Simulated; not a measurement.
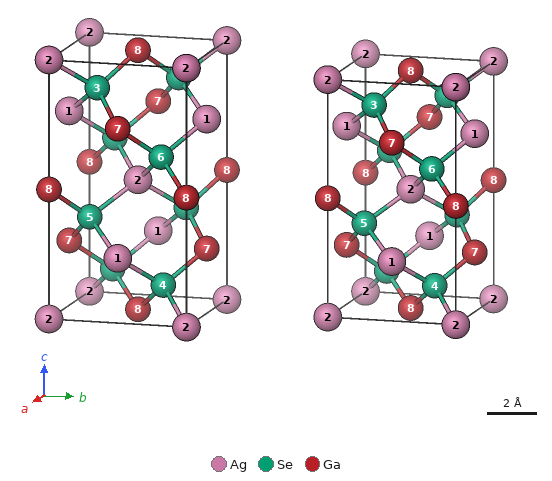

Two geometries of a crystal of GaAgSe2 (set up in I-42d), drawn at one scale. One is the start of a relaxation, the other its converged end. Style: ball-and-stick. Shown: the conventional cell (2 times the calculation's cell), slightly off an axis. Lengths and directions refer to the drawn axes.

These are results of an electronic-structure code, Kohn-Sham DFT of a periodic cell, PBE with D4, built-in PAW small core, not measurements. Set-up: plane-wave cutoff 420 eV; k-point mesh 6 × 6 × 6; occupations fermi-dirac; smearing width 0.01 eV; no spin polarisation; potentials kind: paw, core: small; cell and atoms relaxed; force threshold 0.01 eV/Å; at most 40 steps.

Which geometry has the lower energy?

Answer. The left one is the relaxed one. The run lets cell and atoms move, from a squeezed start. The largest moves relative to the cell, 0.066 Å, are those of Se3, Se4, Se5 and Se6. Se6 goes along −a. Ga and Ag stay in place. The drawn cell changes as follows: a = b 5.563 → 5.970 Å (+7.3 %), c 10.103 → 11.017 Å (+9.0 %); the volume changes by +25.6 %. Some distances before and after: Se3–Ga7 2.217 → 2.427 Å, Ag1–Se3 2.470 → 2.620 Å. Bond angles that change, for instance: Ag1–Se6–Ag2 99.0° → 101.6°, Ga7–Se6–Ga8 115.8° → 113.6°. The space group stays I-42d (No. 122). Over 6 accepted moves (8 points after the start) the energy falls by 322 meV per atom. The largest force component goes from 1.5 to 0.00093 eV/Å. Pressure: 24.16 GPa at the start and 0.01 GPa at the end. The SCF was repeated twice at an unchanged geometry on a basis and grid sized afresh for the cell, which shifted the energy by 1.6 meV per atom at most.

Run time: the PBE+D4 cell relaxation behind this (8 atoms in its input) needed 87 s of wall time on 4 threads of Arm Neoverse V1, with a peak memory of 0.85 GiB. The command was `dft run input.yaml --threads 4 --pin off --max-ram 10240MiB --backend cpu --events-out ev --progress --plain --runs-dir out`. The host was shared, so the time is rough. The program was a development build.
